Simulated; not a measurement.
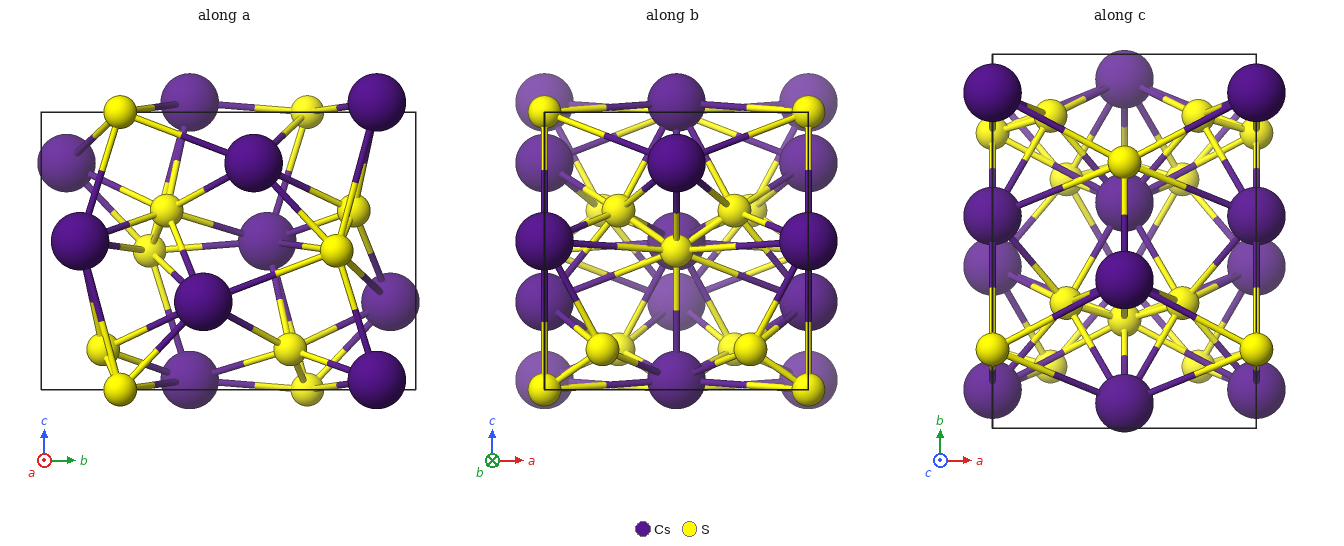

The image is a ball-and-stick drawing of a crystal, viewed along the a axis, along the b axis and along the c axis. The wireframe shows the conventional unit cell.

Size of the cell: a = 7.71 Å, b = 10.94 Å, c = 8.11 Å, α = 90.00°, β = 90.00°, γ = 90.00°.

Which compound is drawn?

Cs2S3. The cell holds 8 Cs, 12 S, counting shared atoms by their share.

To which lattice type does it belong?

Base-centred orthorhombic.

State the space group and its number.

Cmc2_1 (No. 36), with Cs on 4a, Cs on 4a, S on 4a and S on 8b.

The model was built from a structure as deposited in the Crystallography Open Database. Earlier steps of the study may have refined or changed the cell and positions. It was run through an electronic-structure code as a DFT input.

Cost: the PBE single point behind this (10 atoms in its input) took 16 s on one thread of Arm Neoverse V2, with a peak memory of 0.5 GiB. The host was shared with other jobs. The program was a development build.
